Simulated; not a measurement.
Geometry relaxation, with input and output: GeSi7

The run: geometry relaxation of GeSi7 (8 atoms in the cell). Method and program: DFT PBE, scalar-relativistic, plane waves, PAW, no spin polarisation.

The structure derives from a Materials Project entry. It belongs to a series of runs on one base structure; here: shear of c along a, cell held, atoms relaxed: +4.0 %. Figures and captions count atoms from 1; the log counts them from 0 in places.

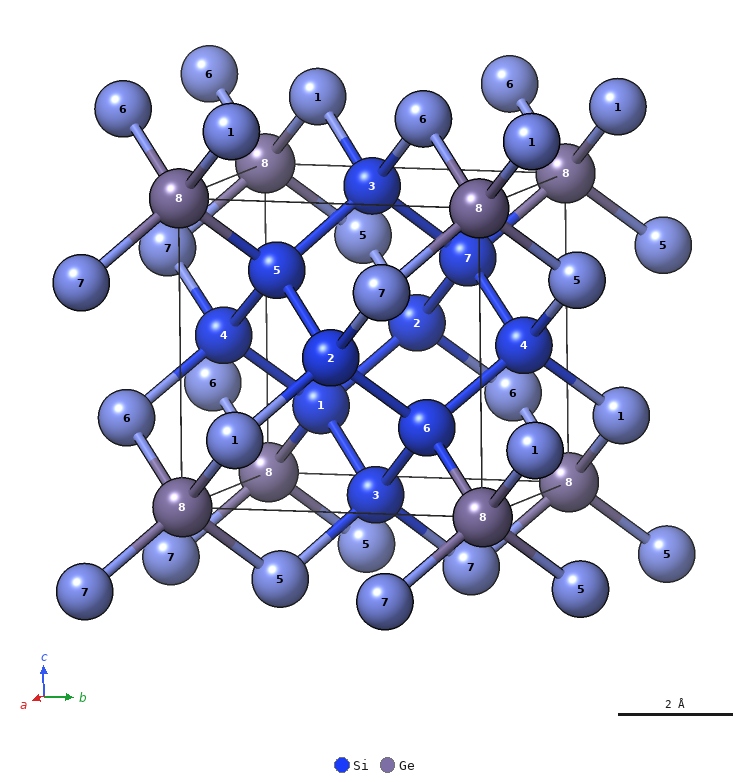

Figure 1. The structure as given in the input (ball-and-stick view of the cell of the calculation, seen slightly off an axis; neighbours outside the cell are drawn fainter; atoms are numbered from 1 in the order of the input). Near neighbours in the crystal (not all of them lie inside the picture): Si has 1 Ge at 2.39 to 2.43 Å and 3 Si at 2.35 to 2.40 Å; Si has 4 Si at 2.35 to 2.40 Å; Ge has 4 Si at 2.39 to 2.43 Å.

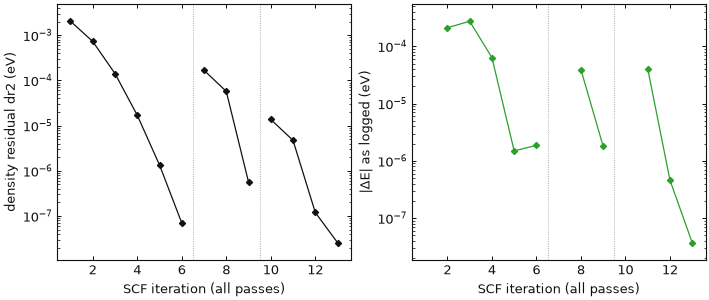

Figure 2. Convergence of the self-consistent field: density residual dr2 and size of the energy change against the SCF iteration. The dotted lines part the SCF passes of the relaxation: geometry steps, rejected trials and re-solves on a re-selected basis. The passes take 6, 3 and 4 iterations.

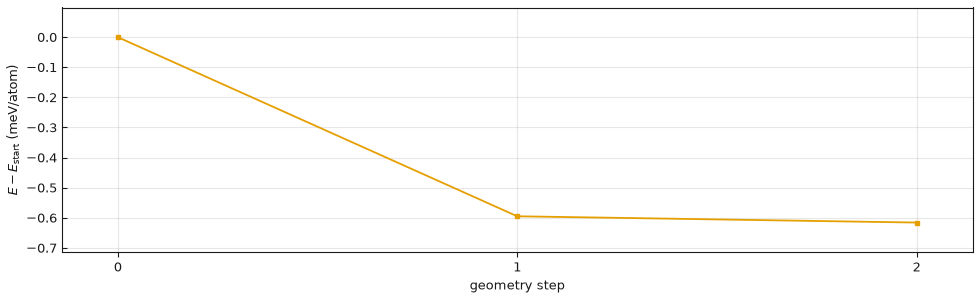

Figure 3. Progress of the relaxation, step by step (the first geometry is step 0 here and step 1 in the log). The atom that moves furthest is Ge8 (0.009 Å). By element the largest moves are Ge 0.009 Å, Si 0.007 Å. The lattice vectors keep their values. Among the contacts that change: Si6–Ge8 2.387 → 2.396 Å, Si1–Ge8 2.434 → 2.426 Å, Si1–Si2 2.349 → 2.357 Å, Si1–Si4 2.397 → 2.389 Å. The space group stays Cmm2 (No. 35). After 2 geometry steps the energy has fallen by 0.6 meV per atom. The largest force component goes from 0.18 to 0.0013 eV/Å. (Atoms are counted from 1 in the order of the input.)

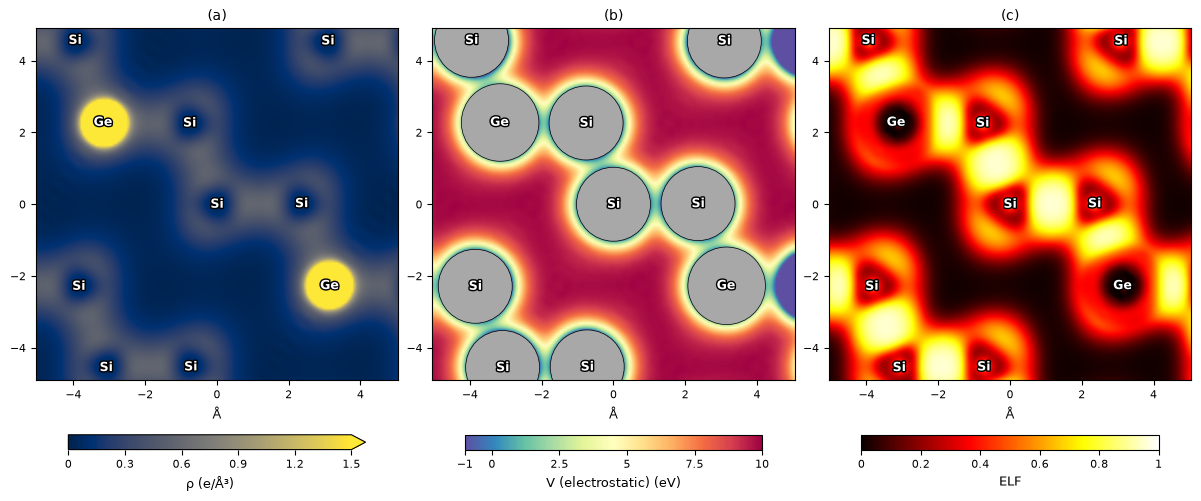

Figure 4. (a) valence electron density; (b) electrostatic potential (local pseudopotential plus Hartree) felt by an electron; (c) electron localisation function on the (111) plane of the conventional cell. Grey discs, where drawn, cover atomic cores. The section cuts through Si and Ge sites. Si–Ge (2.43 Å): ρ at the midpoint is about 0.52 e/Å³; the ELF peaks at about 0.95 between the atoms, which marks a shared electron pair. Away from the nuclei the density in this plane falls to 0.009 e/Å³ at its lowest. Outside the cores the potential energy rises away from the atoms and is highest about 2.3 Å from the nearest atoms; outside the discs it spans about 10 eV, and its zero is arbitrary. In a PAW calculation such maps are meaningful between the atoms, not at the nuclei.

The input that produced these results follows, with the program's output.

**The input**
```yaml
crystal:
  lattice:
    - [5.5007066955, 0.0, 0.0]
    - [0.0, 5.5007066955, 0.0]
    - [0.2200282678, 0.0, 5.5007066955]
  atoms:
    - { symbol: Si, position: [0.2530161134, 0.2516703595, 0.253015525] }
    - { symbol: Si, position: [0.0, 0.5012390713, 0.5] }
    - { symbol: Si, position: [0.5, 0.5012387819, 0.0] }
    - { symbol: Si, position: [0.5, 0.0009628235, 0.5] }
    - { symbol: Si, position: [0.7469838866, 0.2516703595, 0.746984475] }
    - { symbol: Si, position: [0.7471530836, 0.7457991549, 0.252846137] }
    - { symbol: Si, position: [0.2528469164, 0.7457991549, 0.747153863] }
    - { symbol: Ge, position: [0.0, 0.0016202945, 0.0] }
basis:
  ecutwfc: 420
kpoints:
  mp_grid: { grid: [8, 8, 8] }
hamiltonian:
  xc: pbe
scf:
  occupations: { method: gaussian, width: 0.02 }
output:
  forces: true
  stress: true
  eigenvalues: true
  write_density: true
  write_potential: true
  elf: true
  volumetric_format: npy
relax:
  adjacent_minimum: "off"
  f_tol: 0.008
  max_steps: 40
```

Run as:
```bash
dft run input.yaml --threads 2 --pin off --max-ram 5120MiB --backend cpu --events-out ev --progress --plain --runs-dir out
```

**The program's output**
```
Warning: output.stress: scf.convergence.dr2_threshold = 6.4e-8 eV (the default of a walk held to its f_tol) is looser than the 8e-10 eV advised for a printed stress (1e-10 eV for each atom of the cell: 8). What an SCF threshold leaves in a stress goes as its square root, and in the free energy as the threshold itself, and one threshold admits the most on a small cell: of the crystals measured, under no hybrid functional and no lock of the moments, on runs that ended without the residual-converged pass, on stresses that held no estimate of that error, the worst erred by over 100 MPa in a component at 1e-7 eV an atom and by under 5 at 1e-10. Every solve of this run answers to scf.convergence.dr2_threshold, and the tensor of one is reported: a single SCF on the reported geometry and on this run's grids (its basis.xc_grid and basis.ecutrho_ratio typed), with scf.convergence.dr2_threshold at 8e-10 eV or tighter, prints it and tightens no other solve. Else set scf.convergence.dr2_threshold to 8e-10 eV or tighter. The threshold is an SCF's pass mark: one that does not reach it within its budget of iterations ends unconverged, or closes short of it on a stop that the run arms, and scf.convergence.dr2_threshold's page says what that costs each kind of run
Engine: dft, x86_64-unknown-linux-gnu
Pseudopotentials: kind: paw
Pseudopotential: Si, paw, valence charge 4, recommended cutoff 420 eV (normal), Si.paw
Pseudopotential: Ge, paw, valence charge 14, recommended cutoff 420 eV (normal), Ge.paw
Functional definition: PBE
  parameter kappa = 0.804
  parameter beta = 0.06672455060314922
  exchange = pbe_x(kappa = kappa, mu = beta*pi^2/3)
  correlation = pbe_c(beta = beta)
Crystal: 8 atoms, lattice volume = 166.439 Å³
Basis set: ecut = 420 eV, 3227 PW (Γ), exchange–correlation on 80×80×80 points (8 copies of the dense FFT grid, shifted against one another)
Bands: 29, of which v1, the nominal top of the filled ones, is band 21 counted from 1 (20 counted from 0)
Symmetry: 2 space group operations
Space group: P2 (ITA 3), of the structure as read, at distance tolerance 5.5e-5 Å
k-points: 170 of 512 (time reversal used)
Non-local potential: Si, projectors of the file, l = 0: 2, l = 1: 2, l = 2: 2
Non-local potential: Ge, projectors of the file, l = 0: 2, l = 1: 2, l = 2: 3, l = 3: 1
PAW form: soft (Blöchl's): semilocal exchange-correlation on the pseudo side does not see the compensation charge
PAW one-centre angular grid: Si, 110 points (default); XC on 64 Gauss nodes
PAW one-centre angular grid: Ge, 590 points (default); XC on 64 Gauss nodes
Initial density: superposition of atomic densities (neutral atoms: chi_scale 0, normalization atom), corrected by the library's trained network
Initial wavefunctions: pseudopotential atomic-orbital guess
Functional: x = pbe(κ = 0.804, μ = 0.2195149727645171), c = pbe(β = 0.06672455060314922)
SCF iter   1: F=—  HF=-8745.527989 eV  |F-HF|=—  |Δ(HF+E_count)|=         —  Δρ=1.23e-3  dr2=2.04e-3  ethr=1.77e-3  ⟨swp⟩=7.7  Hψ=25949  notcnv=0
preconditioner: auto → Resta (q_TF=auto, 2.169 Å⁻¹)  ε∞=5.3  [insulator: Δε(μ)=0.257 eV  Ē_g=7.853 eV  σ=0.020 eV  W_gap=1.00  n_scr=26 (ndim 8)  ℏωp=16.3 eV  f_vac=0.000  D(μ)=0.00/eV (n_scr^D=0)  ε∞_Penn≈5.3]
SCF iter   2: F=—  HF=-8745.528200 eV  |F-HF|=—  |Δ(HF+E_count)|=   2.11e-4  Δρ=7.43e-4  dr2=7.29e-4  ethr=4.86e-6  ⟨swp⟩=2.0  Hψ=10145  notcnv=0  defer=277
SCF iter   3: F=—  HF=-8745.528474 eV  |F-HF|=—  |Δ(HF+E_count)|=   2.74e-4  Δρ=3.00e-4  dr2=1.42e-4  ethr=1.73e-6  ⟨swp⟩=2.2  Hψ=7919  notcnv=0  defer=277
SCF iter   4: F=—  HF=-8745.528411 eV  |F-HF|=—  |Δ(HF+E_count)|=   6.37e-5  Δρ=1.08e-4  dr2=1.70e-5  ethr=3.38e-7  ⟨swp⟩=2.9  Hψ=8003  notcnv=0  defer=277
iter 5 did not close the SCF: its close was put off for the readings that it lacked (scf_convergence_deferred on its scf_iter line)
SCF iter   5: F=-8745.528411 eV  HF=-8745.528409 eV  |F-HF|=1.52e-6  |Δ(HF+E_count)|=   1.49e-6  Δρ=2.46e-5  dr2=1.35e-6  ethr=4.04e-8  ⟨swp⟩=2.0  Hψ=8014  notcnv=0  defer=277
SCF iter   6: F=-8745.528411 eV  HF=-8745.528411 eV  |F-HF|=3.49e-8  |Δ(HF+E_count)|=   1.87e-6  Δρ=8.63e-6  dr2=7.04e-8  ethr=3.20e-9  ⟨swp⟩=11.7  Hψ=35122  notcnv=0
SCF 1 converged in 6 iterations: F = -8745.528411 eV  dr2 = 7.04e-8
  greatest PAW one-centre occupation: 0.998 electrons in one spin orbital (limit 2), on the Ge atom at site 7 (counted from 0), in its partial waves of l = 2
relax step   1: F+E_penalty+E_count = -8745.52841113 eV  Δ(F+E_penalty+E_count) = +0.000e0 eV  max|allowed force component| = 1.843e-1 eV/Å  Δτ_max = 0.0000 Å  (6 SCF iters, dr2 threshold 1.60e-6 eV, accepted)
Initial density: handed on by an earlier stage of this run
Initial wavefunctions: those handed on with the density
iter 1 solved again at ethr=3.22e-7 eV; its pass at ethr=3.10e-3 eV (dr2=1.35e-4 eV) is discarded
SCF iter   1: F=—  HF=-8745.533129 eV  |F-HF|=—  |Δ(HF+E_count)|=         —  Δρ=4.33e-4  dr2=1.68e-4  ethr=3.22e-7  ⟨swp⟩=2.5  Hψ=17890  notcnv=0  defer=490
preconditioner: auto → Resta (q_TF=auto, 2.169 Å⁻¹)  ε∞=5.3  [insulator: Δε(μ)=0.185 eV  Ē_g=7.853 eV  σ=0.020 eV  W_gap=1.00  n_scr=26 (ndim 8)  ℏωp=16.3 eV  f_vac=0.000  D(μ)=0.00/eV (n_scr^D=0)  ε∞_Penn≈5.3]
SCF iter   2: F=—  HF=-8745.533169 eV  |F-HF|=—  |Δ(HF+E_count)|=   3.92e-5  Δρ=2.44e-4  dr2=5.73e-5  ethr=3.22e-7  ⟨swp⟩=1.0  Hψ=4440  notcnv=0  defer=490
SCF iter   3: F=-8745.533170 eV  HF=-8745.533170 eV  |F-HF|=1.14e-7  |Δ(HF+E_count)|=   1.79e-6  Δρ=1.68e-5  dr2=5.65e-7  ethr=5.05e-9  ⟨swp⟩=14.2  Hψ=40247  notcnv=0
SCF 2 converged in 3 iterations: F = -8745.533170 eV  dr2 = 5.65e-7
relax step   2: F+E_penalty+E_count = -8745.53317042 eV  Δ(F+E_penalty+E_count) = -4.759e-3 eV  max|allowed force component| = 3.542e-2 eV/Å  Δτ_max = 0.0078 Å  (3 SCF iters, dr2 threshold 2.12e-6 eV, accepted)
SCF iter   1: F=—  HF=-8745.533296 eV  |F-HF|=—  |Δ(HF+E_count)|=         —  Δρ=1.09e-4  dr2=1.37e-5  ethr=2.22e-7  ⟨swp⟩=3.0  Hψ=12975  notcnv=0  defer=496
preconditioner: auto → Resta (q_TF=auto, 2.169 Å⁻¹)  ε∞=5.3  [insulator: Δε(μ)=0.171 eV  Ē_g=7.852 eV  σ=0.020 eV  W_gap=1.00  n_scr=26 (ndim 8)  ℏωp=16.3 eV  f_vac=0.000  D(μ)=0.00/eV (n_scr^D=0)  ε∞_Penn≈5.3]
SCF iter   2: F=—  HF=-8745.533337 eV  |F-HF|=—  |Δ(HF+E_count)|=   4.07e-5  Δρ=6.33e-5  dr2=4.72e-6  ethr=3.25e-8  ⟨swp⟩=1.0  Hψ=6290  notcnv=0  defer=496
SCF iter   3: F=—  HF=-8745.533337 eV  |F-HF|=—  |Δ(HF+E_count)|=   4.60e-7  Δρ=8.20e-6  dr2=1.20e-7  ethr=1.12e-8  ⟨swp⟩=2.0  Hψ=8003  notcnv=0  defer=496
SCF iter   4: F=-8745.533337 eV  HF=-8745.533337 eV  |F-HF|=6.19e-9  |Δ(HF+E_count)|=   3.73e-8  Δρ=3.35e-6  dr2=2.58e-8  ethr=1.87e-10  ⟨swp⟩=12.1  Hψ=34092  notcnv=0
SCF 3 converged in 4 iterations: F = -8745.533337 eV  dr2 = 2.58e-8
relax step   3: F+E_penalty+E_count = -8745.53333746 eV  Δ(F+E_penalty+E_count) = -1.670e-4 eV  max|allowed force component| = 1.348e-3 eV/Å  Δτ_max = 0.0015 Å  (4 SCF iters, accepted)
SCF converged after 4 iterations
Free energy (F): -8745.533337 eV
Harris-Foulkes:  -8745.533337 eV  (|F-HF|=6.19e-9)
Internal energy: -8745.533337 eV  (E = F + TS)
E sigma→0 (E₀):  -8745.533337 eV
Fermi energy:    6.569826 eV
--- Per-component energies (eV) ---
  E_band       = -138.056135
  E_kinetic    = 391.421659
  E_local      = -3232.046690  (includes V_loc(G=0)·N_el)
  E_nonlocal   = 599.901091
  E_hartree    = 1412.035608
  E_xc         = -460.766660
  E_vxc        = -390.366118  (∫ρ·V_xc dr)
  E_paw        = -5609.583215  (= ΣΔE_a)
  E_vpaw       = -331.034649  (= ΣTr[D̂ρ^β])
  E_aug_tail   = 0.000274  (compensation charges beyond the density's cutoff)
  E_ewald      = -1846.495403
  E_smearing   = -0.000000  (= −TS)
  E_closure    = -0.000000  (closes the sum)
  Σ components = -8745.533337   (vs F -8745.533337, Δ=0.00e0)
--- Forces (eV/Å), atoms counted from 1 ---
  atom   1  Si     0.00069613    -0.00050879     0.00065980
  atom   2  Si     0.00000000    -0.00134013     0.00000000
  atom   3  Si     0.00000000    -0.00134760     0.00000000
  atom   4  Si     0.00000000     0.00130048     0.00000000
  atom   5  Si    -0.00069613    -0.00050879    -0.00065980
  atom   6  Si     0.00053969     0.00052912    -0.00057703
  atom   7  Si    -0.00053969     0.00052912     0.00057703
  atom   8  Ge     0.00000000     0.00134875     0.00000000
  max |Σ_I F_I| component: 2.15e-6 eV/Å
--- Stress (GPa, compression-positive) ---
       -0.032007       0.000000      -2.898976
        0.000000      -0.043152       0.000000
       -2.898976       0.000000       0.125678
  P = ⅓ Tr σ = 0.0168 GPa (0.168 kbar)
--- Band table (eV; the first three rows and the last of 170) ---
  k-point 0: bands = ["-17.7981", "-17.7979", "-17.7978", "-17.7746", "-17.7744", "-5.6093", "-2.0126", "-1.5481", "-1.4907", "-1.4621", "-1.4543", "-1.4089", "3.2474", "3.4619", "3.4894", "3.4960", "3.5239", "3.7522", "6.1474", "6.2960", "6.4842", "6.6555", "6.9738", "7.1079", "7.1266", "7.1934", "7.4127", "8.5330", "8.6638"]
  k-point 1: bands = ["-17.7982", "-17.7979", "-17.7978", "-17.7746", "-17.7744", "-5.5431", "-2.5147", "-1.8050", "-1.5255", "-1.4295", "-1.3868", "-0.5559", "3.1008", "3.2927", "3.3332", "3.5288", "3.5597", "3.5751", "5.7431", "6.0462", "6.1543", "6.8470", "7.1101", "7.3309", "7.4507", "7.5110", "7.7698", "8.6687", "8.9286"]
  k-point 2: bands = ["-17.7982", "-17.7979", "-17.7979", "-17.7746", "-17.7743", "-5.3456", "-3.2877", "-1.7852", "-1.4963", "-1.3682", "-1.3179", "0.4736", "2.8039", "2.9383", "2.9806", "3.1294", "3.7379", "3.7406", "4.8352", "5.5170", "5.5622", "6.9438", "7.7924", "7.9920", "8.2581", "8.3215", "8.3947", "8.6746", "9.7225"]
  k-point 169: bands = ["-17.7983", "-17.7980", "-17.7979", "-17.7744", "-17.7742", "-3.6843", "-3.3592", "-3.2357", "-3.1574", "-0.8437", "-0.5730", "-0.5397", "-0.5124", "4.8629", "4.9745", "4.9915", "5.0270", "5.1918", "5.1929", "5.2570", "5.4047", "7.1916", "7.4931", "7.7741", "7.9116", "9.4749", "9.4923", "9.5816", "9.6231"]
--- Relaxed structure (3 steps of the walk, 3 accepted, 0 SCFs on fresh bases) ---
  F+E_penalty+E_count = -8745.53333746 eV   max|allowed force component| = 1.348e-3 eV/Å
  atoms:
    - { symbol: Si, position: [0.2531330453284371, 0.2504198249534719, 0.25313110067642863] }
    - { symbol: Si, position: [0.0, 0.5024658078861691, 0.5] }
    - { symbol: Si, position: [0.5, 0.5024632087600408, 0.0] }
    - { symbol: Si, position: [0.5, 0.00189243330489586, 0.5] }
    - { symbol: Si, position: [0.7468669546715629, 0.2504198249534719, 0.7468688993235714] }
    - { symbol: Si, position: [0.7472585256216407, 0.7445223548255709, 0.2527378274716356] }
    - { symbol: Si, position: [0.2527414743783594, 0.7445223548255709, 0.7472621725283645] }
    - { symbol: Ge, position: [0.0, 0.0032941904908085537, 0.0] }
```

**Trajectory as extended XYZ (Å, eV, eV/Å), 3 frames, from step=1 to step=3**
```
8
Lattice="5.5007 0.0000 0.0000 0.0000 5.5007 0.0000 0.2200 0.0000 5.5007" Properties=species:S:1:pos:R:3:forces:R:3 step=1 energy=-8745.52841
Si    1.4474    1.3844    1.3918    0.0009  -0.1766   0.0007
Si    0.1100    2.7572    2.7504    0.0000   0.1741   0.0000
Si    2.7504    2.7572    0.0000    0.0000   0.1740   0.0000
Si    2.8604    0.0053    2.7504    0.0000   0.1747   0.0000
Si    4.2733    1.3844    4.1089   -0.0009  -0.1766  -0.0007
Si    4.1655    4.1024    1.3908   -0.0013  -0.1769   0.0012
Si    1.5552    4.1024    4.1099    0.0013  -0.1769  -0.0012
Ge    0.0000    0.0089    0.0000    0.0000   0.1843   0.0000
8
Lattice="5.5007 0.0000 0.0000 0.0000 5.5007 0.0000 0.2200 0.0000 5.5007" Properties=species:S:1:pos:R:3:forces:R:3 step=2 energy=-8745.53317
Si    1.4477    1.3787    1.3920    0.0038  -0.0314   0.0036
Si    0.1100    2.7624    2.7504    0.0000   0.0354   0.0000
Si    2.7504    2.7624    0.0000    0.0000   0.0354   0.0000
Si    2.8604    0.0099    2.7504    0.0000   0.0320   0.0000
Si    4.2731    1.3787    4.1087   -0.0038  -0.0314  -0.0036
Si    4.1656    4.0967    1.3907    0.0034  -0.0323  -0.0035
Si    1.5551    4.0967    4.1100   -0.0034  -0.0323   0.0035
Ge    0.0000    0.0167    0.0000    0.0000   0.0247   0.0000
8
Lattice="5.5007 0.0000 0.0000 0.0000 5.5007 0.0000 0.2200 0.0000 5.5007" Properties=species:S:1:pos:R:3:forces:R:3 step=3 energy=-8745.53334
Si    1.4481    1.3775    1.3924    0.0007  -0.0005   0.0007
Si    0.1100    2.7639    2.7504    0.0000  -0.0013   0.0000
Si    2.7504    2.7639    0.0000    0.0000  -0.0013   0.0000
Si    2.8604    0.0104    2.7504    0.0000   0.0013   0.0000
Si    4.2726    1.3775    4.1083   -0.0007  -0.0005  -0.0007
Si    4.1661    4.0954    1.3902    0.0005   0.0005  -0.0006
Si    1.5547    4.0954    4.1105   -0.0005   0.0005   0.0006
Ge    0.0000    0.0181    0.0000    0.0000   0.0013   0.0000
```

**Summary**

```json
{"quantity": "outcome", "value": "converged"}
{"quantity": "space group (tolerance 0.01 Å)", "value": "Cmm2 (35)"}
{"quantity": "electrons treated", "value": "42"}
{"quantity": "free energy", "value": "−8745.5333 eV"}
{"quantity": "Fermi energy", "value": "6.570 eV"}
{"quantity": "gap on the k-point mesh", "value": "0.17 eV"}
{"quantity": "pressure", "value": "0.02 GPa"}
{"quantity": "final volume", "value": "166.44 Å³"}
{"quantity": "largest force (length of the vector) at the end", "value": "0.001 eV/Å"}
{"quantity": "final cell", "value": "a = 5.501 Å, b = 5.501 Å, c = 5.505 Å, α = 90.00°, β = 87.71°, γ = 90.00°"}
{"quantity": "hardware", "value": "2 threads of Intel Xeon (Granite Rapids), 32 GiB of memory available, shared host"}
{"quantity": "wall time", "value": "56 s (CPU time 1.9 min)"}
{"quantity": "peak memory", "value": "0.98 GiB"}
```

**Notes**

The program warns: the SCF threshold is looser than advised for the printed stress.
